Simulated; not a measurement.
Cell and atoms:

```
Mg Pd
1.0
     3.15538    0.00000    0.00000
     0.00000    3.15538    0.00000
     0.00000    0.00000    3.15538
Mg Pd
1 1
Direct
  0.00000 0.00000 0.00000
  0.50000 0.50000 0.50000
```

Question: Interpret the file: composition, symmetry and coordination.

Answer: The solid is MgPd. The atoms follow space group Pm-3m (No. 221); the Bravais lattice is primitive cubic. Among the common structure types it is caesium chloride (CsCl, B2) type. It has 2 atoms to the cell (1 Mg, 1 Pd). Around each Mg lie eight Pd in a cubic arrangement at 2.73 Å. Around each Pd lie eight Mg in a cubic arrangement at 2.73 Å. The bonds build a three-dimensional framework.

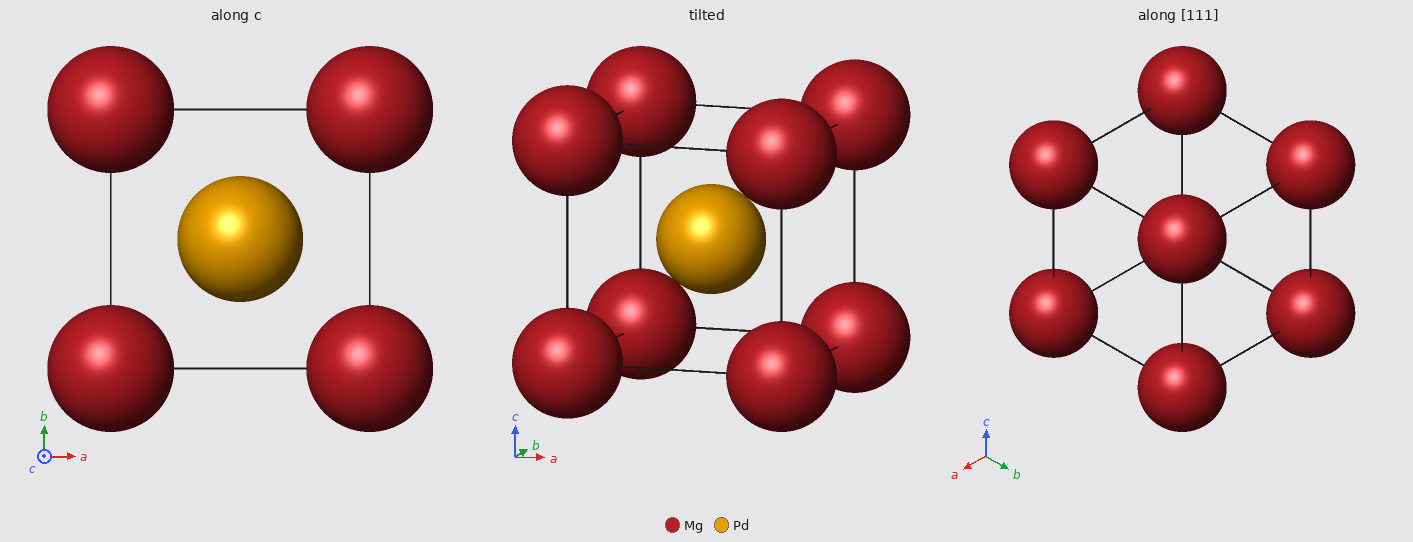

Shown here is a spheres-only view of the crystal, taken along the c axis, slightly off an axis and along [111]. Thin lines show the conventional unit cell, with boundary atoms drawn in all their periodic places. Colours: magnesium red, palladium orange.

The structure comes from a structure listed in the Materials Project. Earlier steps of the study may have refined or changed the cell and positions. The program was used for an electronic-structure calculation on it.

The run behind this (2 atoms in its input) needed 8.7 s (wall time) on one thread of Intel Xeon 6975P-C (Granite Rapids). The command was `dft run input.yaml --threads 1 --pin off --max-ram 2048MiB --backend cpu --events-out ev --progress --plain --runs-dir out`. The host was shared, so the time is rough. The program was a development build.
